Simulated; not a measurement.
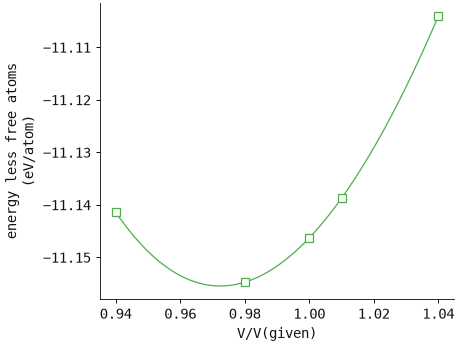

Plotted: energy less free atoms against V/V(given).

Method: periodic Kohn-Sham DFT of a crystal at fixed atoms, scaled to the stated factor times the given cell; pressure positive in compression, energy less spherical unpolarised free atoms. Level: LDA.

Question: For which of these solids was it computed?
A. AlN, Fm-3m (No. 225), 7.7 Å³/atom
B. Sn, Fd-3m (No. 227), 34.2 Å³/atom
C. TaC, Fm-3m (No. 225), 11.0 Å³/atom

Answer: C, TaC: energy less free atoms from −11.1547 eV/atom to −11.1041 eV/atom, V0 10.74 Å³/atom, B0 356 GPa. The others give: Sn, energy less free atoms from −4.4566 eV/atom to −4.4372 eV/atom; AlN, energy less free atoms from −8.1227 eV/atom to −8.0432 eV/atom, V0 8.067 Å³/atom, B0 276 GPa.

For TaC, limits of the calculation: no spin-orbit coupling on heavy atoms.

Cost: 18 timed runs behind this (inputs of 2 atoms) needed 8.4 to 49 s of wall time each (median 18 s), on one thread of Arm Neoverse V1 or Arm Neoverse V2. The hosts were shared with other jobs. The program was a development build.
